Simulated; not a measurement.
# Al31N32 (cell charge −1, with a compensating background) (cell with a defect): what the fields show

Al31N32 (cell charge −1, with a compensating background) (cell with a defect), 63 atoms, a = 9.68 Å, b = 9.68 Å, c = 9.68 Å, α = 99.44°, β = 111.90°, γ = 117.58°.

Spin-polarised.

All numbers below come from an electronic-structure code, DFT PBE, scalar-relativistic, plane waves, PAW.

In a PAW calculation such maps are meaningful between the atoms, not at the nuclei.

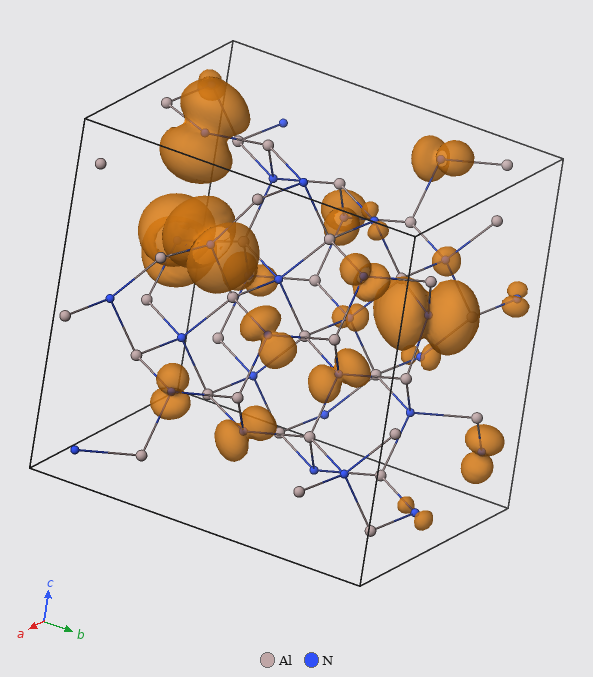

Figure 1. Isosurfaces of the spin density (up minus down) at +0.008 (orange) and −0.008 e/Å³ (purple), seen slightly off an axis. Sticks mark near contacts.

Q: Which atoms carry the moments, and with what signs?

A: The largest spin moments sit on N: +0.3 μB in one cell of 63 atoms: with much of the spin spread outside that site. The cell of the calculation (63 atoms) carries 2.0 μB of net spin moment.

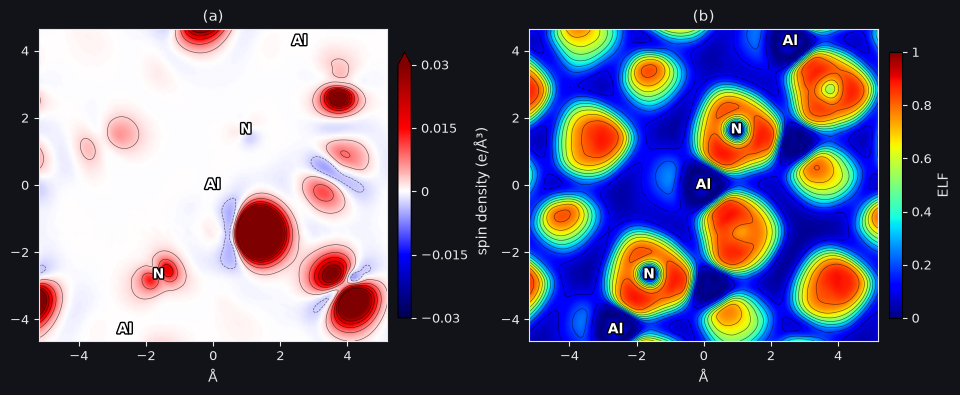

Figure 2. (a) magnetisation density (up minus down); (b) ELF on the (001) plane of the calculation cell.

Q: Interpret the plot.

A: The section cuts through Al and N sites.
Atoms just off the plane (Al, 0.3 Å away and N, 0.4 Å away) can leave unmarked features too.
Al–N (1.91 Å): the ELF peaks at about 0.90 between the atoms: a polar covalent bond.

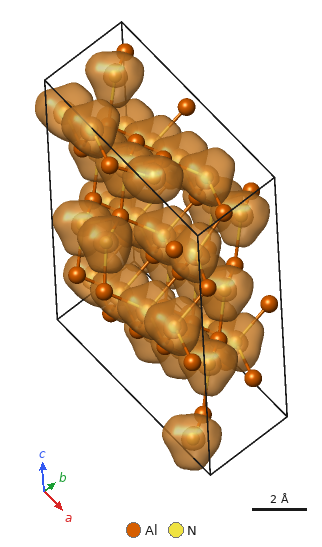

Figure 3. Isosurface of the electron localisation function at 0.7 (orange), seen slightly off an axis. Core shells and regions of very low density are left out. Sticks mark near contacts.

Q: What do the ELF domains correspond to?

A: The surface consists of 32 regions on N in which the atom's valence shell and bonds are merged, counted in one cell of 63 atoms. Any copies at cell faces, edges or corners count once. Along the contacts the grid gives the following. Al–N (1.84 Å): the ELF peaks at about 0.90 in the valence shell of N, 0.7 Å from its nucleus, and is about 0.90 at the midpoint. Al–N (1.89 Å): the ELF peaks at about 0.90 in the valence shell of N, 0.7 Å from its nucleus, and is about 0.85 at the midpoint.

Run time: the PBE relaxation behind this (63 atoms in its input) took 2.9 min on 8 threads of AMD EPYC 7R13 (Zen 3), with a peak memory of 4.7 GiB. Launch command: `dft run input.yaml --threads 8 --pin off --max-ram 22528MiB --backend cpu --events-out ev --progress --plain --runs-dir out`. The host was shared, so the time is rough. The program was a development build.
